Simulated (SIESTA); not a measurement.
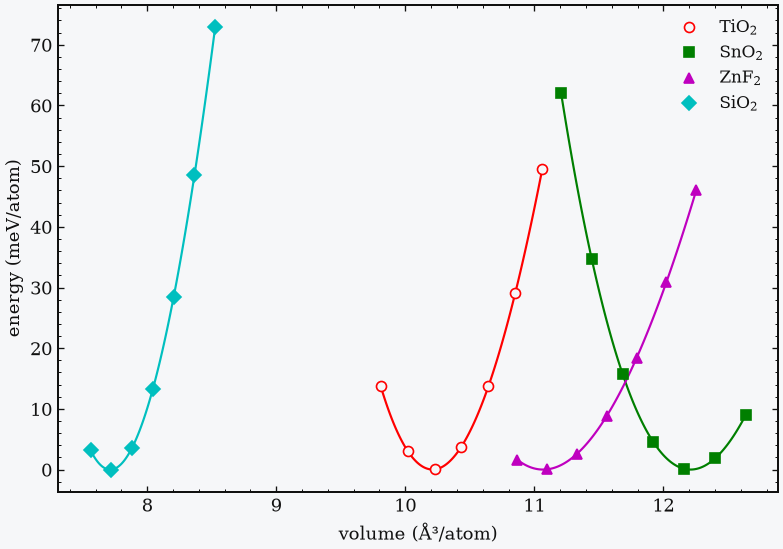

Caption: Energy against volume, with one curve for each compound, for SiO₂, SnO₂, TiO₂ and ZnF₂ (all in space group P4_2/mnm (No. 136)).

Settings that differ: TiO2: k mesh 4×4×7; SnO2: k mesh 4×4×6; ZnF2: k mesh 4×4×7; SiO2: k mesh 4×4×8.

The fitted equilibrium volumes, smallest first, are SiO₂ 7.714, TiO₂ 10.212, ZnF₂ 11.068, SnO₂ 12.210 Å³/atom. The fitted bulk moduli, smallest first, are ZnF₂ 139.4, SnO₂ 204.8, TiO₂ 258.4, SiO₂ 324.7 GPa.

Computed with SIESTA 5.4.2: DFT in numerical atomic orbitals with pseudopotentials, no spin polarisation; energies at scaled volumes of the given cell, shape and fractions fixed, counted from the fit's minimum, third-order Birch-Murnaghan fit. Level: LDA.

```tsv
setting	value
occupations	Fermi–Dirac
smearing width	0.05 eV
potentials	PseudoDojo 0.4 standard, converted to PSML, two zetas on semicore shells
```

Note: mulliken charges of long orbitals; short basis over semicore shells (ZnF2); valence orbitals made in semicore potential (ZnF2); shape and atomic fractions are frozen while scaling, which makes layered, chain and framework solids too stiff.

Timing: 4 timed runs behind this (LDA equation of state; inputs of 6 atoms) needed 3.8 to 42 min of wall time each, on one thread of various Arm Neoverse and Intel Xeon processors. The hosts were shared with other jobs.
